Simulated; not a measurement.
Input file:

```
crystal:
  lattice:
    - [0.0, 0.0, 3.71883152]
    - [-3.854689067, 0.0, 0.0]
    - [1.9273445335, -7.0824911029, 0.0]
  atoms:
    - { symbol: "Y", position: [0.5, 0.3631414, 0.7262828] }
    - { symbol: "Y", position: [0.5, 0.6368586, 0.2737172] }
    - { symbol: In, position: [0.0, 0.0, 0.0] }
    - { symbol: Ni, position: [0.0, 0.79995748, 0.59991496] }
    - { symbol: Ni, position: [0.0, 0.20004252, 0.40008504] }
basis:
  ecutwfc: 420
  fft_grid_basis: typed
kpoints:
  mp_grid: { grid: [10, 10, 10] }
hamiltonian:
  xc: pbe
  pseudopotentials: { kind: paw }
scf:
  occupations: { method: gaussian, width: 0.05 }
  n_extra_bands: 6
output:
  forces: true
  stress: false
  eigenvalues: true
  bader: false
  write_density: false
  volumetric_format: npy
  band_densities:
    - { e_range: [-0.25, 0.25] }
    - { e_range: [-1.2, 0.0] }
    - { e_range: [0.0, 1.2] }
    - { e_range: [-7.6, -5.05] }
    - { e_range: [-5.05, -2.53] }
    - { e_range: [-14.26, -14.01] }
    - { e_range: [-22.57, -22.22] }
  dos:
    e_range: [-30, 8]
    de: 0.02
    method: { smearing: { sigma: 0.03, scheme: gaussian } }
    projected: { site_lists: { In: [In], Ni: [Ni], "Y": ["Y"] } }
checkpoint:
  read: start.run
  write: ck
  compress: false
  write_wavefunctions: false
  write_every: 100000
```

Launched as:

```sh
dft run input.yaml --threads 2 --pin off --max-ram 4096MiB --backend cpu --events-out ev --progress --plain --runs-dir out
```

The picture shows the conventional cell (a = 3.85 Å, b = 14.16 Å, c = 3.72 Å, α = 90.00°, β = 90.00°, γ = 90.00°).

Space group Cmmm; computed without spin polarisation. The cell comes from a database of computed structures, not from a measurement.

These are results of DFT PBE, scalar-relativistic, plane waves, PAW, not measurements.

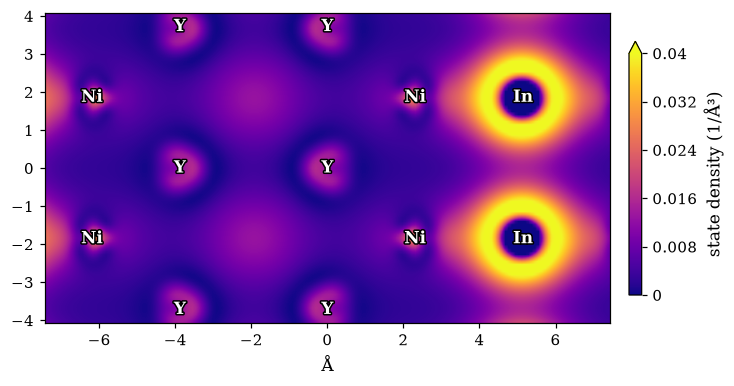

Y2InNi2. Density of the Kohn–Sham states from −7.6 to −5.0 eV about the Fermi level (the lower third of the occupied valence band), scaled to one electron a cell: a map on the (100) plane of the conventional cell.

In a PAW calculation such maps are meaningful between the atoms, not at the nuclei.

**What is the character of these states?**

Löwdin projections on the PAW files' atomic orbitals give In 5s (40 %), Y 5s (20 %) and Ni 4s (15 %). In space (atomic cells sized by Bader volumes) the density divides as In about 65 %, Ni about 20 % and Y about 15 %.

Of two timed runs behind this (inputs of 5 atoms), the shorter needed 54 s of wall time and the longer 75 s, on 2 threads of Arm Neoverse N1. The hosts were shared, so the times are rough. The program was a development build.
